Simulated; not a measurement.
**Single-point calculation, with input and output: BN**

- system: BN (P6₃/mmc, 4 atoms in the cell)
- method: DFT, PBEsol, plane waves, PAW, no spin polarisation

The structure derives from an entry of the Crystallography Open Database. Some settings of this run were made unusual or wrong on purpose. Figures and captions count atoms from 1; the log counts them from 0 in places.

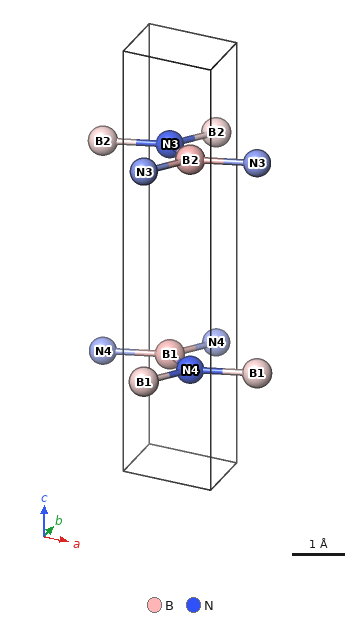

The structure as given in the input (ball-and-stick view of the cell of the calculation, seen slightly off an axis; neighbours outside the cell are drawn fainter; atoms are numbered from 1 in the order of the input). Near neighbours in the crystal (not all of them lie inside the picture): B has 3 N at 1.32 Å; N has 3 B at 1.32 Å.

Input file:
```yaml
crystal:
  lattice:
    - [2.2946354925, 0.0, 0.0]
    - [-1.1473177463, 1.9872126289, 0.0]
    - [0.0, 0.0, 8.3607145677]
  atoms:
    - { symbol: B, position: [0.3333333333, 0.6666666667, 0.25] }
    - { symbol: B, position: [0.6666666667, 0.3333333333, 0.75] }
    - { symbol: "N", position: [0.3333333333, 0.6666666667, 0.75] }
    - { symbol: "N", position: [0.6666666667, 0.3333333333, 0.25] }
basis:
  ecutwfc: 420
kpoints:
  mp_grid: { grid: [1, 1, 1] }
hamiltonian:
  xc: pbesol
scf:
  occupations: { method: gaussian, width: 0.05 }
  max_iter: 75
output:
  forces: true
  eigenvalues: true
  stress: true
```

Launched with:
```bash
dft run input.yaml --threads 1 --pin off --max-ram 2560MiB --backend cpu --events-out ev --progress --plain --runs-dir out
```

The program's output:
```
Engine: dft, x86_64-unknown-linux-gnu
Pseudopotentials: kind: paw
Pseudopotential: B, paw, valence charge 3, recommended cutoff 420 eV (normal), B.paw
Pseudopotential: N, paw, valence charge 5, recommended cutoff 420 eV (normal), N.paw
Functional definition: PBEsol
  exchange = pbesol_x
  correlation = pbesol_c
Crystal: 4 atoms, lattice volume = 38.124 Å³
Basis set: ecut = 420 eV, 735 PW (Γ), exchange–correlation on 32×32×120 points (8 copies of the dense FFT grid, shifted against one another)
Bands: 12, of which v1, the nominal top of the filled ones, is band 8 counted from 1 (7 counted from 0)
Symmetry: 24 space group operations
Space group: P63/mmc (ITA 194), of the structure as read, at distance tolerance 3.4e-5 Å
k-points: 1
Non-local potential: B, projectors of the file, l = 0: 2, l = 1: 2, l = 2: 1
Non-local potential: N, projectors of the file, l = 0: 2, l = 1: 2, l = 2: 1
PAW form: soft (Blöchl's): semilocal exchange-correlation on the pseudo side does not see the compensation charge
PAW frozen core: B, regenerated for the run's functional, and the local potential with it (the file was generated under x = pbe(κ = 0.804, μ = 0.2195149727645171), c = pbe(β = 0.06672455060314922))
PAW frozen core: N, regenerated for the run's functional, and the local potential with it (the file was generated under x = pbe(κ = 0.804, μ = 0.2195149727645171), c = pbe(β = 0.06672455060314922))
PAW one-centre angular grid: B, 110 points (default); XC on 64 Gauss nodes
PAW one-centre angular grid: N, 110 points (default); XC on 64 Gauss nodes
Initial density: superposition of atomic densities (neutral atoms: chi_scale 0, normalization atom), corrected by the library's trained network
Initial wavefunctions: pseudopotential atomic-orbital guess
Functional: x = pbesol(κ = 0.804, μ = 0.12345679012345678), c = pbesol(β = 0.046)
SCF iter   1: F=—  HF=-1052.225591 eV  |F-HF|=—  |Δ(HF+E_count)|=         —  Δρ=1.22e-1  dr2=1.56e0  ethr=1.77e-3  ⟨swp⟩=6.0  Hψ=68  notcnv=0
preconditioner: auto → none  [insulator: Δε(μ)=4.573 eV  Ē_g=15.830 eV  σ=0.050 eV  W_gap=1.00  n_scr=6 (ndim 8)  ℏωp=24.1 eV  f_vac=0.250  D(μ)=0.00/eV (n_scr^D=0)  ε∞_Penn≈3.3]
SCF iter   2: F=—  HF=-1051.862567 eV  |F-HF|=—  |Δ(HF+E_count)|=   3.63e-1  Δρ=5.66e-2  dr2=3.22e-1  ethr=1.77e-3  ⟨swp⟩=3.0  Hψ=32  notcnv=0
SCF iter   3: F=—  HF=-1051.832837 eV  |F-HF|=—  |Δ(HF+E_count)|=   2.97e-2  Δρ=1.37e-2  dr2=3.93e-2  ethr=1.77e-3  ⟨swp⟩=2.0  Hψ=21  notcnv=0
SCF iter   4: F=—  HF=-1051.821611 eV  |F-HF|=—  |Δ(HF+E_count)|=   1.12e-2  Δρ=1.25e-3  dr2=2.22e-4  ethr=2.46e-4  ⟨swp⟩=2.0  Hψ=22  notcnv=0
SCF iter   5: F=—  HF=-1051.822066 eV  |F-HF|=—  |Δ(HF+E_count)|=   4.55e-4  Δρ=4.70e-4  dr2=3.92e-5  ethr=1.39e-6  ⟨swp⟩=2.0  Hψ=20  notcnv=0
SCF iter   6: F=—  HF=-1051.822054 eV  |F-HF|=—  |Δ(HF+E_count)|=   1.18e-5  Δρ=4.01e-5  dr2=2.97e-7  ethr=2.45e-7  ⟨swp⟩=3.0  Hψ=22  notcnv=0
SCF iter   7: F=-1051.822054 eV  HF=-1051.822054 eV  |F-HF|=2.30e-8  |Δ(HF+E_count)|=   6.27e-8  Δρ=1.61e-5  dr2=5.13e-8  ethr=6.25e-10  ⟨swp⟩=5.0  Hψ=60  notcnv=0
SCF 1 converged in 7 iterations: F = -1051.822054 eV  dr2 = 5.13e-8
  greatest PAW one-centre occupation: 0.891 electrons in one spin orbital (limit 2), on the N atom at site 2 (counted from 0), in its partial waves of l = 1
SCF converged after 7 iterations
Free energy (F): -1051.822054 eV
Harris-Foulkes:  -1051.822054 eV  (|F-HF|=2.30e-8)
Internal energy: -1051.822054 eV  (E = F + TS)
E sigma→0 (E₀):  -1051.822054 eV
Fermi energy:    5.737833 eV
--- Per-component energies (eV) ---
  E_band       = -42.970708
  E_kinetic    = 421.620410
  E_local      = -1095.591971  (includes V_loc(G=0)·N_el)
  E_nonlocal   = 119.237356
  E_hartree    = 398.471049
  E_xc         = -184.395574
  E_vxc        = -229.794092  (∫ρ·V_xc dr)
  E_paw        = -406.667839  (= ΣΔE_a)
  E_vpaw       = -55.389052  (= ΣTr[D̂ρ^β])
  E_aug_tail   = 0.000240  (compensation charges beyond the density's cutoff)
  E_ewald      = -304.581344
  E_core_change = 0.085620  (= ΣΔE_core)
  E_smearing   = -0.000000  (= −TS)
  E_closure    = 0.000000  (closes the sum)
  Σ components = -1051.822054   (vs F -1051.822054, Δ=0.00e0)
--- Forces (eV/Å), atoms counted from 1 ---
  atom   1  B     -0.00000000     0.00000000     0.00000000
  atom   2  B      0.00000000    -0.00000000     0.00000000
  atom   3  N      0.00000000    -0.00000000     0.00000000
  atom   4  N      0.00000000    -0.00000000     0.00000000
  max |Σ_I F_I| component: 1.10e-23 eV/Å
--- Stress (GPa, compression-positive) ---
      149.597279       0.000000       0.000000
        0.000000     149.597279       0.000000
        0.000000       0.000000       0.805930
  P = ⅓ Tr σ = 100.0002 GPa (1000.002 kbar)
--- Band table (eV) ---
  k-point 0: bands = ["-15.1240", "-15.0862", "-3.1531", "-2.6347", "3.6273", "3.6273", "3.6291", "3.6291", "7.8462", "11.3468", "14.7354", "17.9875"]
```

Outcome:

| quantity | value |
| --- | --- |
| outcome | converged |
| space group (tolerance 0.01 Å) | P6₃/mmc (194) |
| electrons treated | 16 |
| free energy | −1051.8221 eV |
| Fermi energy | 5.738 eV |
| gap on the k-point mesh | 4.22 eV |
| pressure | 100.00 GPa |
| largest force (length of the vector) | under 0.001 eV/Å |
| hardware | 1 thread of AMD EPYC (Zen 3), 32 GiB of memory available, shared host |
| peak memory | 0.29 GiB |

Diagnosis:

This input holds a deliberate fault: one k-point for a small cell (`kpoints.mp_grid.grid`). One point cannot sample the zone of a small cell. The run converged all the same; its numbers are those of the faulty input and shouldn't be used.

The run behind this (4 atoms in its input) took 0.4 s on one thread of AMD EPYC 7R43 (Zen 3). The machine was shared, so the time is rough. The program was a development build.
